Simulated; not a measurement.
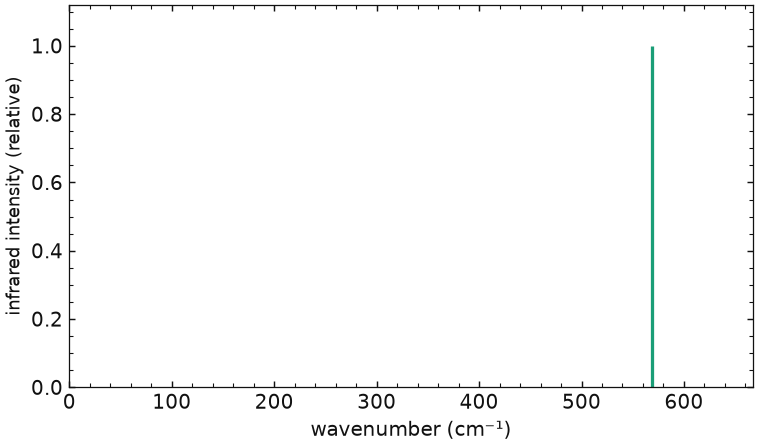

Figure. Infrared spectrum of the zone-centre phonons for WO₃, space group Pm-3m (No. 221). The spectrum is scaled to its strongest line. These are zero-field (TO) frequencies; inactive modes don't show. Modes with imaginary frequency are left out of the spectrum.

Three modes are imaginary, the softest at 304.3i cm⁻¹, so the structure is dynamically unstable. The strongest infrared line is at 568.9 cm⁻¹, the only infrared-active level among the modes of real frequency.

How it was computed, with an electronic-structure code: perturbation theory at the zone centre of a relaxed insulator, optical modes (intensities summed over a level), dielectric tensors and Born charges, a negative frequency is imaginary, spin-unpolarised plane waves. Level: PBEsol.

periodic directions 3; potentials PAW; wave cutoff 420 eV; k mesh 6×6×6.

The given structure:
```
CELL_PARAMETERS angstrom
3.79935 0.00000 0.00000
0.00000 3.79935 0.00000
0.00000 0.00000 3.79935
ATOMIC_POSITIONS crystal
W 0.00000 0.00000 0.00000
O 0.00000 0.00000 0.50000
O 0.00000 0.50000 0.00000
O 0.50000 0.00000 0.00000
```

Limits of the calculation: response not fully shown to be converged on the k mesh.

Input file:
```
crystal:
  lattice:
    - [3.799354404, 0.0, 0.0]
    - [0.0, 3.799354404, 0.0]
    - [0.0, 0.0, 3.799354404]
  atoms:
    - { symbol: W, position: [0.0, 0.0, 0.0] }
    - { symbol: O, position: [0.0, 0.0, 0.5] }
    - { symbol: O, position: [0.0, 0.5, 0.0] }
    - { symbol: O, position: [0.5, 0.0, 0.0] }
kpoints:
  mp_grid: { grid: [6, 6, 6] }
hamiltonian:
  xc: pbesol
scf:
  occupations: { method: fixed }
phonons:
  method: dfpt
  dielectric: true
  qpoints: [[0, 0, 0]]
  rigid_motions: translations
```

Command:
```bash
dft run input.yaml --threads 2 --pin off --max-ram 2211MiB --backend cpu --events-out ev --progress --plain --runs-dir out
```

Cost: the PBEsol phonon run behind this took 34 s (wall time) on 2 threads of Arm Neoverse V1, with a peak memory of 0.62 GiB. The host was shared, and the program was a development build.
